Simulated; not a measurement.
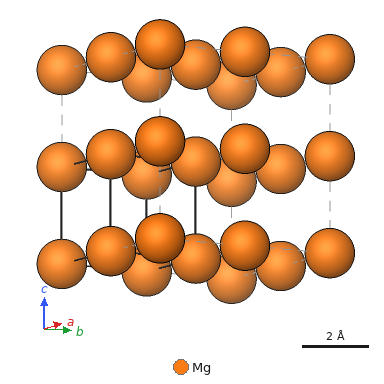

We look at a spheres-only model of the crystal from a general direction. A 2×2×2 array of cells is drawn; the conventional unit cell has the solid edges. Cell: a = 3.007 Å, b = 3.007 Å, c = 3.007 Å, α = 90.00°, β = 90.00°, γ = 90.00°.

- The element is magnesium.
- The lattice is primitive cubic and the space group Pm-3m (No. 221).
- The prototype is simple cubic (α-Po type).
- The cell holds one atom.
- Each Mg has six Mg in an octahedral arrangement at about 3.0 Å.

The starting point was a structure based on an entry of the Materials Project. The geometry comes from a coarse first relaxation with the program, DFT r2SCAN, scalar-relativistic, plane waves, PAW.

Time and hardware: the r2SCAN cell relaxation behind this took 4.8 s on 2 threads of Arm Neoverse V2, with a peak memory of 0.34 GiB. The host was shared with other jobs. The program was a development build.
